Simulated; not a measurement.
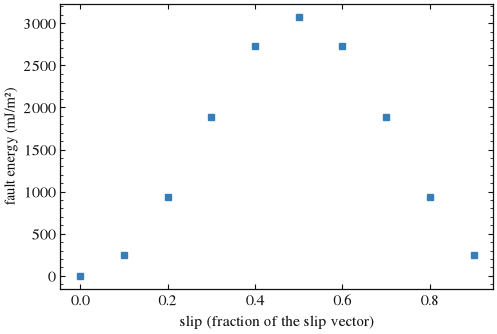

The figure shows the fault energy against slip for AlN, space group P6_3mc (No. 186).

The given structure:
```xyz
8
Lattice="-3.1110 0.0000 0.0000 -1.5555 -2.6942 0.0000 0.0000 0.0000 9.9560" Properties=species:S:1:pos:R:3 pbc="T T T"
Al   -1.5555   -0.8981    8.9977
Al   -1.5555   -0.8981    4.0197
Al   -3.1110   -1.7961    1.5307
Al   -3.1110   -1.7961    6.5087
N    -1.5555   -0.8981    0.9583
N    -1.5555   -0.8981    5.9363
N    -3.1110   -1.7961    3.4473
N    -3.1110   -1.7961    8.4253
```

How it was computed, with an electronic-structure code: rigid slide of a crystal across a plane by tilting cell vector c, one fault a cell, unrelaxed, by plane-wave density functional theory with PAW datasets, free energies less that of the undisturbed cell; scalar-relativistic. Level: r2SCAN, no spin polarisation.

- wave cutoff: 500 eV
- k mesh: 8×8×3
- occupations: Gaussian
- smearing width: 0.05 eV
- k shift: (0, 0, 0) (mesh steps)
- start: as given
- height of the cut: 0 (fraction of cell vector c)
- slip vector: (1, 0) (multiples of cell vectors a and b)

The points at slip 0.6, 0.7, 0.8 and 0.9 follow from computed ones by symmetry.

From this curve and the settings, what does the calculation give for the shear traction and gap on the k mesh at the same points?

The shear traction goes from 0.00 GPa at slip 0.0 to −15.43 GPa at 0.9, not monotonically, with a high of 31.34 GPa at 0.3 and a low of −31.34 GPa at 0.7. The gap on the k mesh stays open and runs from 4.798 eV at slip 0.0 to 4.670 eV at 0.9, with its least value, 3.716 eV, at 0.5.

```tsv
slip (fraction of the slip vector)	shear traction (GPa)	gap on the k mesh (eV)
0.0	0.00	4.798
0.1	15.43	4.670
0.2	27.88	4.373
0.3	31.34	4.040
0.4	20.95	3.798
0.5	0.00	3.716
0.6	-20.95	3.798
0.7	-31.34	4.040
0.8	-27.88	4.373
0.9	-15.43	4.670
```

Keep in mind: odd k mesh can miss points on the zone edge; reference crystal is not relaxed.

Cost: 6 of the runs behind this (r2SCAN single point; inputs of 8 atoms) took 13 to 48 s of wall time each (median 39 s), on 2 threads of Intel Xeon at 2.5 GHz (Skylake/Cascade Lake). Launch command: `dft run input.yaml --threads 2 --pin off --max-ram 5120MiB --backend cpu --events-out ev --progress --plain --runs-dir out`. The hosts were shared, so the times are rough. The program was a development build.
